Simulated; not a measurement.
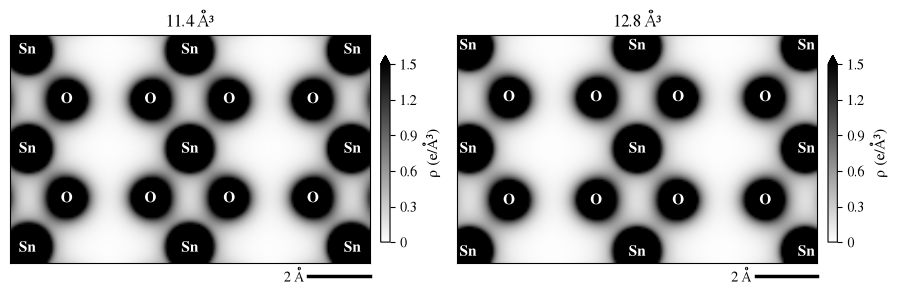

SnO₂. The valence charge density (pseudo) of cells scaled evenly to different volumes (given per atom above each panel), on the (011) plane of each (indices in the axes of the cell below), at one length scale and on one colour scale.

A point of a scan over the structure, not its minimum; a cell that goes back to a database of computed crystals (as listed there, or changed since), not necessarily the ambient phase; PAW files of the earlier set (soft_1).

The calculation used DFT LDA, scalar-relativistic, plane waves, PAW.

In a PAW calculation such maps are meaningful between the atoms, not at the nuclei.

The largest cell:

```cif
data_structure
_symmetry_space_group_name_H-M 'P 1'
_symmetry_Int_Tables_number 1
_cell_length_a 5.5239
_cell_length_b 5.5239
_cell_length_c 5.5239
_cell_angle_alpha 75.161
_cell_angle_beta 75.161
_cell_angle_gamma 75.161
_cell_volume 154.19
loop_
_atom_site_label
_atom_site_type_symbol
_atom_site_fract_x
_atom_site_fract_y
_atom_site_fract_z
_atom_site_occupancy
Sn1 Sn 0.86454 0.86454 0.86454 1
Sn2 Sn 0.36487 0.36487 0.86488 1
Sn3 Sn 0.36487 0.86488 0.36487 1
Sn4 Sn 0.86488 0.36487 0.36487 1
O1 O 0.11991 0.61961 0.61961 1
O2 O 0.61961 0.11991 0.61961 1
O3 O 0.61961 0.61961 0.11991 1
O4 O 0.60994 0.60994 0.60994 1
O5 O 0.11985 0.11985 0.11985 1
O6 O 0.10969 0.10969 0.61000 1
O7 O 0.10969 0.61000 0.10969 1
O8 O 0.61000 0.10969 0.10969 1
```

| volume (Å³/atom) | Sn–O contact in the plane (Å) | ρ at its midpoint (e/Å³) | pressure (GPa) | gap on the mesh (eV) | 
| --- | --- | --- | --- | --- |
| 11.39 | 2.068 | 0.647 | 6.3 | 1.51 | 
| 12.12 | 2.111 | ? | ? | ? | 
| 12.85 | 2.153 | 0.553 | −14.6 | 0.49 | 

**What values belong in the row with question marks?**

Over the known rows ln ρ falls by 1.85 per Å of Sn–O distance (the line through the two), which gives 0.598 e/Å³ at 2.111 Å; the calculation gives 0.596 e/Å³. For the pressure, a straight line in volume between the neighbouring rows gives −4.1 GPa; the calculation gives −6.0, lower because pressure rises ever faster on compression. For the gap on the mesh, a straight line in volume between the neighbouring rows gives 1.00 eV; the calculation gives 0.95.

Cost: 3 timed runs behind this (LDA single point; inputs of 12 atoms) took 46 to 59 s of wall time each, on 2 threads of Arm Neoverse N1. Launch command: `dft run input.yaml --threads 2 --pin off --max-ram 4096MiB --backend cpu --events-out ev --progress --plain --runs-dir out`. The hosts were shared, and the program was a development build.
